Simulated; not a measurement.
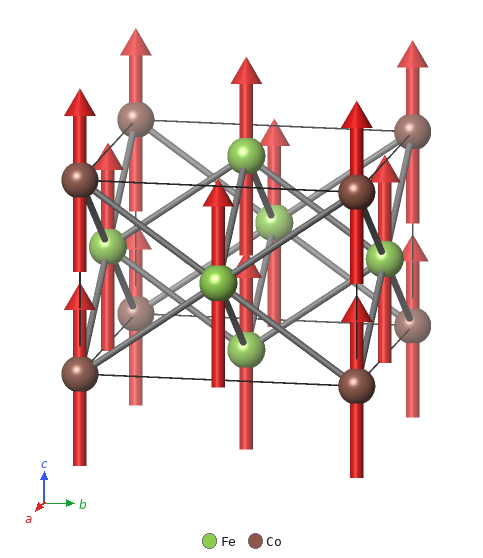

The image is a ball-and-stick drawing of a crystal, viewed slightly off an axis. One simulation cell is framed, with atoms on its boundary repeated. Arrows are the site magnetic moments above 0.25 μB; longer means larger, and red and blue are up and down (without spin-orbit coupling the axis itself is arbitrary).

This is the state reached for Fe₃Co. Results below were computed with DFT PBEsol, scalar-relativistic, plane waves, PAW; the settings were a kinetic-energy cutoff of 420 eV, k-points on an 8×8×12 grid, Gaussian smearing of 0.15 eV, collinear spins.

Describe the magnetic state.

Answer. Ferromagnetic (within this cell). Site moments: 3 Fe +2.2 to +2.5 μB and 1 Co +1.8 μB. The net spin moment of the whole cell is 9.0 μB.

Starting structure: a structure listed in the Materials Project. This is the structure after a relaxation with DFT PBEsol, scalar-relativistic, plane waves, PAW.

Run time: the PBEsol cell relaxation behind this (4 atoms in its input) took 2.8 min on 2 threads of AMD EPYC 9R45 (Zen 5), with a peak memory of 1.5 GiB. The host was shared, and the program was a development build.
